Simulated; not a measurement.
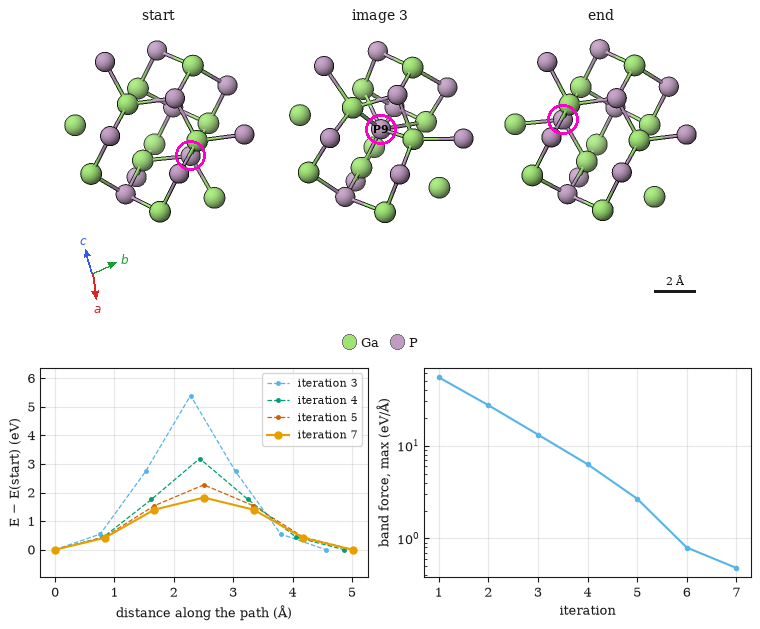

A nudged-elastic-band calculation for a defect cell of composition Ga₈P₇ with a P vacancy (15 atoms in the cell). Images are numbered from 0 (start) to 6 (end). The plot follows the band through its iterations. A ball-and-stick model of the atoms within 4.9 Å of the middle of the path, seen from a free direction. The moving atom is ringed, with any periodic copies. Bonds to atoms that aren't drawn are left out.

These are results of an electronic-structure code, DFT PBE, scalar-relativistic, plane waves, PAW, not measurements.

The input:
```yaml
crystal:
  lattice:
    - [1.9405487314, -3.3611289973, 6.3938253833]
    - [1.9405487314, -3.3611289973, -6.3938253833]
    - [3.8810974627, 6.7222579946, 0.0]
  atoms:
    - { symbol: Ga, position: [0.9239102408, 0.4081917484, 0.3321019892] }
    - { symbol: Ga, position: [0.4189409695, 0.9167263887, 0.3356673582] }
    - { symbol: Ga, position: [0.9145996289, 0.4166561815, 0.8336647389] }
    - { symbol: Ga, position: [0.4170085574, 0.9190651099, 0.8336647389] }
    - { symbol: Ga, position: [0.8406986422, 0.8448717828, 0.1716247989] }
    - { symbol: Ga, position: [0.3267530161, 0.3309261567, 0.1716247989] }
    - { symbol: Ga, position: [0.8338951785, 0.8312195698, 0.6651147483] }
    - { symbol: Ga, position: [0.3226946596, 0.3330511588, 0.6557458184] }
    - { symbol: P, position: [0.6042232682, 0.7293674297, 0.333590698] }
    - { symbol: P, position: [0.1015123685, 0.2285653386, 0.8316471972] }
    - { symbol: P, position: [0.6030818586, 0.7301348288, 0.8316471972] }
    - { symbol: P, position: [0.5235005, 0.1472939922, 0.1698444274] }
    - { symbol: P, position: [0.0225504351, 0.6463439273, 0.1698444274] }
    - { symbol: P, position: [0.5162926935, 0.1494616323, 0.6657543259] }
    - { symbol: P, position: [0.022646486, 0.6424829181, 0.6651294041] }
basis:
  ecutwfc: 420
kpoints:
  mp_grid: { grid: [4, 4, 4] }
hamiltonian:
  xc: pbe
scf:
  occupations: { method: gaussian, width: 0.05 }
output:
  forces: true
neb:
  images: 5
  f_tol: 0.05
  max_iterations: 60
  order_check: false
  final_atoms:
    - { symbol: Ga, position: [0.9189410147, 0.4167263688, 0.3356673835] }
    - { symbol: Ga, position: [0.4239100737, 0.9081918749, 0.3321019486] }
    - { symbol: Ga, position: [0.9170085642, 0.4190650607, 0.8336647182] }
    - { symbol: Ga, position: [0.4145996575, 0.9166561541, 0.8336647182] }
    - { symbol: Ga, position: [0.8267529404, 0.8309261106, 0.1716248529] }
    - { symbol: Ga, position: [0.3406987424, 0.3448719125, 0.1716248529] }
    - { symbol: Ga, position: [0.8226946692, 0.8330511031, 0.6557457723] }
    - { symbol: Ga, position: [0.3338951698, 0.3312195976, 0.6651147674] }
    - { symbol: P, position: [0.1042232936, 0.2293674, 0.3335906936] }
    - { symbol: P, position: [0.1030818653, 0.2301347925, 0.8316472085] }
    - { symbol: P, position: [0.601512416, 0.7285653432, 0.8316472085] }
    - { symbol: P, position: [0.52255046, 0.1463439652, 0.1698443934] }
    - { symbol: P, position: [0.0235004282, 0.6472939334, 0.1698443934] }
    - { symbol: P, position: [0.5226464824, 0.1424829347, 0.6651294171] }
    - { symbol: P, position: [0.0162927258, 0.6494616123, 0.6657543381] }
```

Launched with:
```bash
dft run input.yaml --threads 4 --pin off --max-ram 9216MiB --backend cpu --events-out ev --progress --plain --runs-dir out
```

Question: Did the band converge, and can the barrier be trusted?

Answer: The result isn't final. The run hit its time limit after 7 iterations, unconverged. The largest component of the band force went from 54 to 0.48 eV/Å. The barrier read from it is provisional: over the last two iterations the highest image moved from 2.27 eV to 1.82 eV. The first iteration put the highest image at 22.56 eV. The barrier is about 1.82 eV in both directions, with image 3 at the top; the ends have the same energy.

Limits of the set-up: the periodic images lie only 7.5 Å apart, so the values are limited by the cell's size.

Cost: 28 min on 4 threads of Arm Neoverse V2, with other jobs on the host, peak memory 4.3 GiB.
